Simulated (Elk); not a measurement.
**CrCuO2: single-point calculation (part 1 of 2)**

The run: single-point calculation of CrCuO2 (R-3m, 4 atoms in the cell). Method and program: DFT, LDA (Perdew-Wang), all-electron APW+lo, Dirac cores, scalar-relativistic bands, spin-polarised (Elk 11.2.3 (patched build)).

The structure derives from an entry of the Crystallography Open Database. It belongs to a series of runs on one base structure; here: magnetic structure factors without spin-orbit coupling, Elk.

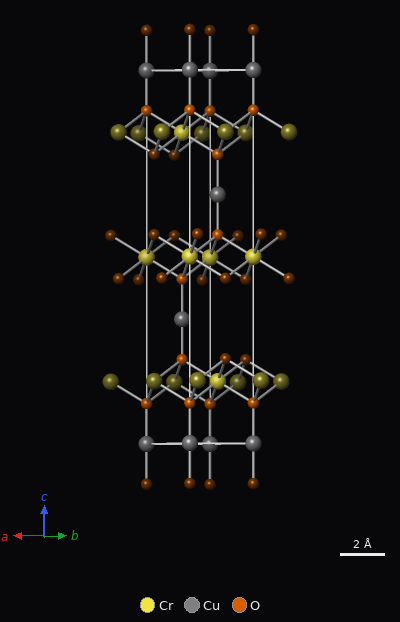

**Figure 1.** The structure (ball-and-stick view of the cell 3 times as large as that of the calculation, set on its symmetry axes, seen at an oblique angle; neighbours outside the cell are drawn fainter). An atom can appear more than once, as a periodic image. Near neighbours in the periodic cell (some may lie outside the picture): Cr has 6 O at 1.99 Å; Cu has 2 O at 1.85 Å; O has 3 Cr at 1.99 Å and 1 Cu at 1.85 Å.

## Input (elk.in)
```
tasks
  0
  195
  196

xctype
  3

rgkmax
  7.5

gmaxvr
  14.0

lmaxapw
  9

lmaxo
  7

lmaxi
  2

nrmtscf
  1.5

nempty
  14

epspot
  1e-06

epsengy
  1e-05

maxscl
  160

lradstp
  4

swidth
  0.0029399

hmaxvr
  5.0

reducebf
  0.5

spinpol
  .true.

sppath
  './'

avec
  2.80945582948 1.62204007942 10.77143891037
  -2.80945582948 1.62204007942 10.77143891037
  0.00000000000 -3.24408015884 10.77143891037

atoms
  3
  'Cr.in'
  1
  0.500000000000 0.500000000000 0.500000000000   0.00000 0.00000 -0.50000
  'Cu.in'
  1
  0.000000000000 0.000000000000 0.000000000000   0.00000 0.00000 0.00000
  'O.in'
  2
  0.107920000000 0.107920000000 0.107920000000   0.00000 0.00000 0.00000
  0.892080000000 0.892080000000 0.892080000000   0.00000 0.00000 0.00000

ngridk
  10 10 10
```

Machine: 2 threads of Arm Neoverse V1, 24 GiB of memory available, shared host.

Launch command:
```bash
OMP_NUM_THREADS=2 elk
```

## Standard output
```
┌─────────────────────────────────┐
│ Elk code version 11.2.3 started │
└─────────────────────────────────┘

┌──────────────────┐
│ Current task : 0 │
└──────────────────┘

Info(findsymcrys): atomic basis shift (lattice) :
  0.5000000000      0.5000000000      0.5000000000
See GEOMETRY.OUT for new atomic positions

Warning(gndstate): core states of species 2 leak from the muffin-tin :   0.4064422769E-02

┌────────────────────┐
│ Current task : 195 │
└────────────────────┘

Info(sfacrho): density structure factors written to SFACRHO.OUT

 Energy window :   -1100000.000       1100000.000

┌────────────────────┐
│ Current task : 196 │
└────────────────────┘

Info(sfacmag): magnetic structure factors written to SFACMAG_j.OUT
 for magnetic components j =  1
 (this corresponds to the z-component of the magnetisation)

 Energy window :   -1100000.000       1100000.000

┌──────────────────┐
│ Elk code stopped │
└──────────────────┘
```

## INFO.OUT (set-up, first and last loops)
```
┌─────────────────────────┐
│ Elk code version 11.2.3 │
└─────────────────────────┘

All units are atomic (Hartree, Bohr, etc.)

┌─────────────────────────────────────────────────┐
│ Ground-state run starting from atomic densities │
└─────────────────────────────────────────────────┘

Lattice vectors :
   2.809455829       1.622040079       10.77143891
  -2.809455829       1.622040079       10.77143891
   0.000000000      -3.244080159       10.77143891

Reciprocal lattice vectors :
   1.118221052      0.6456052255      0.1944396770
  -1.118221052      0.6456052255      0.1944396770
 -0.4014997383E-17  -1.291210451      0.1944396770

Unit cell volume      :    294.5159113
Brillouin zone volume :   0.8422302630

Muffin-tin inner radius fraction :   0.1000000000E-01

Nuclei treated as point charges

Species : 1 (Cr)
 parameters loaded from : Cr.in
 name : chromium
 nuclear charge    :   -24.00000000
 electronic charge :    24.00000000
 atomic mass :    94783.09202
 muffin-tin radius :    1.820000000
 number of radial points in muffin-tin :    749
 inner part over the whole radius :   0.9830528981E-02
 number on inner part of muffin-tin    :    529
 approximate nuclear radius :   0.6987106690E-04
 number of mesh points to nuclear radius :    265
 atomic positions (lattice), magnetic fields (Cartesian) :
  1 :   0.00000000  0.00000000  0.00000000    0.00000000  0.00000000 -0.50000000

Species : 2 (Cu)
 parameters loaded from : Cu.in
 name : copper
 nuclear charge    :   -29.00000000
 electronic charge :    29.00000000
 atomic mass :    115837.2717
 muffin-tin radius :    1.820000000
 number of radial points in muffin-tin :    749
 inner part over the whole radius :   0.9560724468E-02
 number on inner part of muffin-tin    :    529
 approximate nuclear radius :   0.7406004541E-04
 number of mesh points to nuclear radius :    271
 atomic positions (lattice), magnetic fields (Cartesian) :
  1 :   0.50000000  0.50000000  0.50000000    0.00000000  0.00000000  0.00000000

Species : 3 (O)
 parameters loaded from : O.in
 name : oxygen
 nuclear charge    :   -8.000000000
 electronic charge :    8.000000000
 atomic mass :    29165.12205
 muffin-tin radius :    1.360000000
 number of radial points in muffin-tin :    449
 inner part over the whole radius :   0.9576452919E-02
 number on inner part of muffin-tin    :    309
 approximate nuclear radius :   0.5115538663E-04
 number of mesh points to nuclear radius :    142
 atomic positions (lattice), magnetic fields (Cartesian) :
  1 :  -0.39208000 -0.39208000 -0.39208000    0.00000000  0.00000000  0.00000000
  2 :   0.39208000  0.39208000  0.39208000    0.00000000  0.00000000  0.00000000

Total number of atoms per unit cell :    4
Total muffin-tin volume :    71.57824808
 ratio of muffin-tin to unit cell volume :   0.2430369475

Spin treatment :
 spin-polarised
 global magnetic field (Cartesian) :    0.000000000       0.000000000       0.000000000
 collinear magnetisation in z-direction

Number of Bravais lattice symmetries :   12
Number of crystal symmetries         :   12
Crystal has inversion symmetry
Real symmetric eigensolver will be used

k-point grid :     10    10    10
k-point offset :    0.000000000       0.000000000       0.000000000
k-point set is reduced with full crystal symmetry group
Total number of k-points :      116

Muffin-tin radius times maximum |G+k| :    7.500000000
 using average radius
Maximum |G+k| for APW functions       :    4.716981132
Maximum (1/2)|G+k|²                   :    11.12495550
Maximum |G| for potential and density :    14.00000000
Constant for pseudocharge density :    6
 order of it for each species :   13  13  13
 order of it for pair densities of each species (exact exchange by exxq0 0: 14) :   13  13   7
Radial integration step length :    4

G-vector grid sizes :     54    54    54
Number of G-vectors :    13633

Maximum angular momentum used for
 APW functions            :    9
 outer part of muffin-tin :    7
 inner part of muffin-tin :    2

Total nuclear charge    :   -69.00000000
Total core charge       :    26.00000000
Total valence charge    :    43.00000000
Total excess charge     :    0.000000000
Total electronic charge :    69.00000000

Effective Wigner radius, rₛ :    1.006291230

Number of empty states         :     56
Total number of valence states :    156
Total number of core states    :     26

Third-order local-orbitals added for an l without core states : T
Total number of local-orbitals :     61

Exchange-correlation functional :      3     0     0
 Perdew-Wang/Ceperley-Alder, Phys. Rev. B 45, 13244 (1992)
 gradient requirement :    0
 local density approximation (LDA)

Smearing type :    3
 Fermi-Dirac
Smearing width :   0.2939900000E-02
Effective electronic temperature (K) :    928.3469954

Mixing type :    3
 Broyden mixing, J. Phys. A: Math. Gen. 17, L317 (1984)

Kohn-Sham potential initialised from atomic data

┌──────────────────────────────┐
│ Self-consistent loop started │
└──────────────────────────────┘

┌─────────────────┐
│ Loop number : 1 │
└─────────────────┘

Energies :
 Fermi                       :     0.25860642395049
 sum of occupied eigenvalues :     -1632.6655330639
 electron kinetic            :      2876.9870035669
 core electron kinetic       :      2569.6588021282
 Coulomb                     :     -5601.1849170226
 Coulomb potential           :     -4361.6410209903
 nuclear-nuclear             :     -464.02577369012
 electron-nuclear            :     -5923.5646459364
 Hartree                     :      786.40550260398
 Madelung                    :     -3420.3644065274
 xc potential                :     -147.91007648142
 xc effective B-field        :    -0.10451335955828
 external B-field            :      0.0000000000000
 exchange                    :     -121.43263244172
 correlation                 :     -5.6803243140183
 electron entropic           :    -0.20558886063783E-02
 total energy                :     -2851.3129261000
 (external B-field energy excluded from total)

Charges :
 core                        :    26.00000000
 valence                     :    43.00000000
 interstitial                :    8.323896769
 muffin-tins (core leakage)
  species : 1 (Cr)
   atom 1                    :    20.57457910     ( -0.6801040566E-06)
  species : 2 (Cu)
   atom 1                    :    26.18460636     (  0.4377091629E-02)
  species : 3 (O)
   atom 1                    :    6.958458886     (  0.1280470585E-05)
   atom 2                    :    6.958458886     (  0.1280470585E-05)
 total in muffin-tins        :    60.67610323
 total calculated charge     :    68.99533063
 total charge                :    69.00000000
 error                       :   0.4669373027E-02

Moments :
 interstitial                :   0.5027748999
 muffin-tins
  species : 1 (Cr)
   atom 1                    :    2.008871229
  species : 2 (Cu)
   atom 1                    :   0.4701554458E-01
  species : 3 (O)
   atom 1                    :   0.2662113600E-01
   atom 2                    :   0.2662113600E-01
 total in muffin-tins        :    2.109129046
 total moment                :    2.611903946

┌─────────────────┐
│ Loop number : 2 │
└─────────────────┘

Energies :
 Fermi                       :     0.25663060695282
 sum of occupied eigenvalues :     -1632.8342297870
 electron kinetic            :      2877.5978215281
 core electron kinetic       :      2569.5652635671
 Coulomb                     :     -5602.0219585096
 Coulomb potential           :     -4361.0058192488
 nuclear-nuclear             :     -464.02577369012
 electron-nuclear            :     -5925.8782173324
 Hartree                     :      787.88203251295
 Madelung                    :     -3421.5190488852
 xc potential                :     -149.32353468178
 xc effective B-field        :    -0.10708874138747
 external B-field            :      0.0000000000000
 exchange                    :     -121.49971768338
 correlation                 :     -5.6818604700837
 electron entropic           :    -0.19458949506940E-02
 total energy                :     -2851.6076610299
 (external B-field energy excluded from total)

Charges :
 core                        :    26.00000000
 valence                     :    43.00000000
 interstitial                :    8.292432023
 muffin-tins (core leakage)
  species : 1 (Cr)
   atom 1                    :    20.58677964     ( -0.6801719259E-06)
  species : 2 (Cu)
   atom 1                    :    26.24351891     (  0.4358607922E-02)
  species : 3 (O)
   atom 1                    :    6.938634710     (  0.1283009586E-05)
   atom 2                    :    6.938634710     (  0.1283009586E-05)
 total in muffin-tins        :    60.70756798
 total calculated charge     :    68.99535236
 total charge                :    69.00000000
 error                       :   0.4647640631E-02

Moments :
 interstitial                :   0.5069289087
 muffin-tins
  species : 1 (Cr)
   atom 1                    :    2.034114628
  species : 2 (Cu)
   atom 1                    :   0.4954324500E-01
  species : 3 (O)
   atom 1                    :   0.2681084241E-01
   atom 2                    :   0.2681084241E-01
 total in muffin-tins        :    2.137279558
 total moment                :    2.644208467

RMS change in Kohn-Sham potential (target) :   0.3624302957     (  0.1000000000E-05)
Absolute change in total energy (target)   :   0.2947349299     (  0.1000000000E-04)

[... loops left out ...]

┌──────────────────┐
│ Loop number : 20 │
└──────────────────┘

Energies :
 Fermi                       :     0.28842735060607
 sum of occupied eigenvalues :     -1630.1514597520
 electron kinetic            :      2889.3602390842
 core electron kinetic       :      2569.6766650335
 Coulomb                     :     -5612.4397287914
 Coulomb potential           :     -4350.2163436669
 nuclear-nuclear             :     -464.02577369012
 electron-nuclear            :     -5957.5965507383
 Hartree                     :      809.18259563700
 Madelung                    :     -3437.3315569580
 xc potential                :     -169.14479582245
 xc effective B-field        :    -0.15055955075917
 external B-field            :      0.0000000000000
 exchange                    :     -122.25991119585
 correlation                 :     -5.6958121191702
 electron entropic           :    -0.26100027428590E-04
 total energy                :     -2851.0352391222
 (external B-field energy excluded from total)
```
